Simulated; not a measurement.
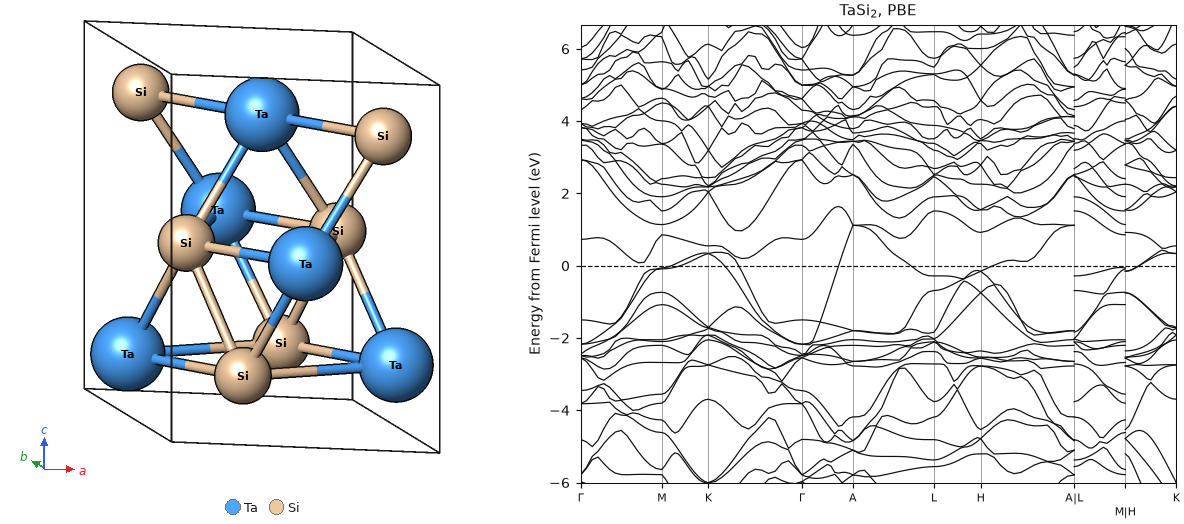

Band structure, beside the structure. Energies are counted from the Fermi level.

The material is TaSi$_{2}$, space group P6_222, 9 atoms in the cell; a = 4.81 Å, b = 4.81 Å, c = 6.60 Å, α = 90.00°, β = 90.00°, γ = 120.00°.

DFT PBE, scalar-relativistic, plane waves, PAW, no spin polarisation, 12×12×6 k mesh, 420 eV cutoff.

Q: Is there a gap at the Fermi level?

A: A metal: 2 bands cross the Fermi level along this path.

Q: Which levels at M lie nearest to the Fermi level?

A: At M the nearest levels lie 0.06 eV below and 0.85 eV above the Fermi level.

Spin-orbit coupling is left out, which matters for Ta.

Run time: the PBE single point behind this (9 atoms in its input) took 2.6 min on one thread of Intel Xeon 6975P-C (Granite Rapids), with a peak memory of 0.88 GiB. The host was shared, and the program was a development build.
